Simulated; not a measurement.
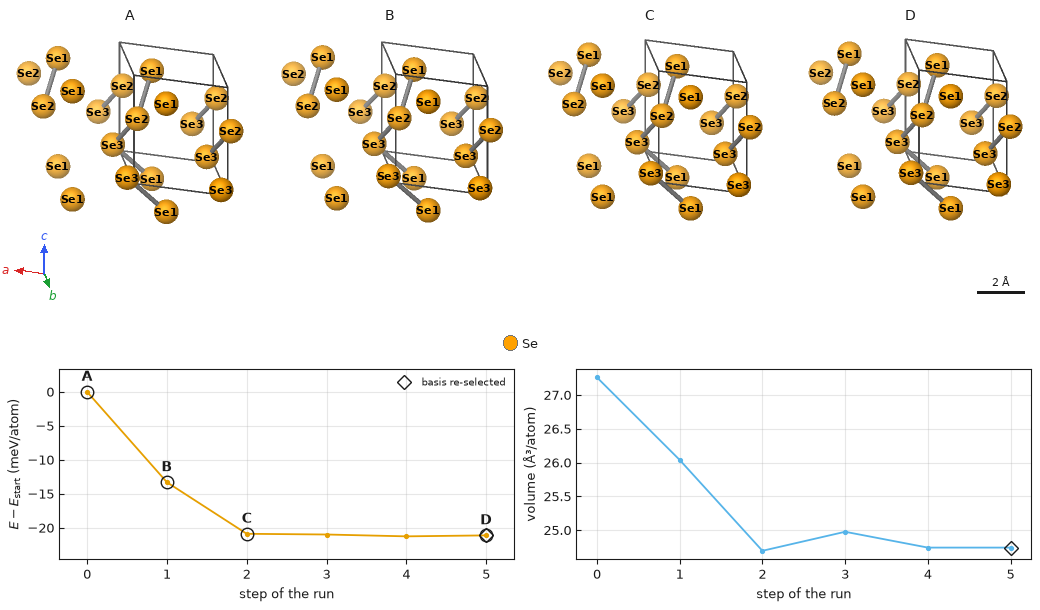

Frames of a relaxation of a crystal of Se (set up in P3_121), marked on the history of the run. The picture is a ball-and-stick view of the cell of the calculation, repeated 2 × 2 × 1 with one cell outlined, seen from a free direction.

The run lets cell and atoms move.

All numbers below come from an electronic-structure code, Kohn-Sham DFT of a periodic cell, PBE with D3(BJ)-ATM, built-in PAW.

Input file:
```yaml
crystal:
  lattice:
    - [4.3662, 0.0, 0.0]
    - [-2.1831, 3.781240118, 0.0]
    - [0.0, 0.0, 4.9536]
  atoms:
    - { symbol: Se, position: [0.7746, 0.7746, 0.0] }
    - { symbol: Se, position: [0.0, 0.2254, 0.6666666667] }
    - { symbol: Se, position: [0.2254, 0.0, 0.3333333333] }
hamiltonian:
  xc: pbe
  pseudopotentials: { kind: paw }
  dispersion: d3bjatm
kpoints:
  mp_grid: { grid: [7, 7, 6] }
scf:
  occupations: { method: fermi_dirac, width: 0.05 }
output:
  forces: true
  stress: true
  eigenvalues: true
relax:
  f_tol: 0.01
  max_steps: 40
  cell: { stress_tol: 0.05 }
```

Command:
```bash
dft run input.yaml --threads 2 --pin off --max-ram 5632MiB --backend cpu --events-out ev --progress --plain --runs-dir out
```

Describe the path.

The energy falls by 21.1 meV per atom in 4 accepted moves (5 points after the start). Largest force component: 0.41 eV/Å at the start, 0.00047 eV/Å at the end. The pressure goes from 0.89 to 0.00 GPa. At 1 point the geometry stayed and the basis and grid were re-selected for the new cell (energy shift of 0.1 meV per atom at most each time). The largest moves relative to the cell, 0.083 Å, are those of Se1, Se2 and Se3. Se3 goes along +a. The drawn cell changes as follows: a = b 4.366 → 4.088 Å (−6.4 %), c 4.954 → 5.129 Å (+3.5 %); the volume changes by −9.2 %. Among the contacts that change: Se1–Se2 2.373 → 2.439 Å. The space group stays P3_121 (No. 152). The run took 25 s on 2 threads of Arm Neoverse V2 (shared host), peak memory 0.37 GiB. Energy changes below include the shifts from bases selected anew. From step 0 to 1: Se atoms move most (0.04 Å), volume −4.5 %, energy −13.3 meV per atom. From step 1 to 2: Se atoms move most (0.04 Å), volume −5.2 %, energy −7.6 meV per atom. From step 2 to 5: volume +0.2 %, energy −0.2 meV per atom.

```
step  E − E(0), meV/atom  largest force component, eV/Å  pressure, GPa  volume, Å³/atom                      note
   0                0.00                         0.4150           0.89           27.261                          
   1              -13.30                         0.1501           0.42           26.040                          
   2              -20.88                         0.0458           0.45           24.696                          
   3              -20.98                         0.0314          -0.43           24.977                          
   4              -21.25                         0.0004           0.01           24.743                          
   5              -21.11                         0.0005           0.00           24.743  same geometry, new basis
```
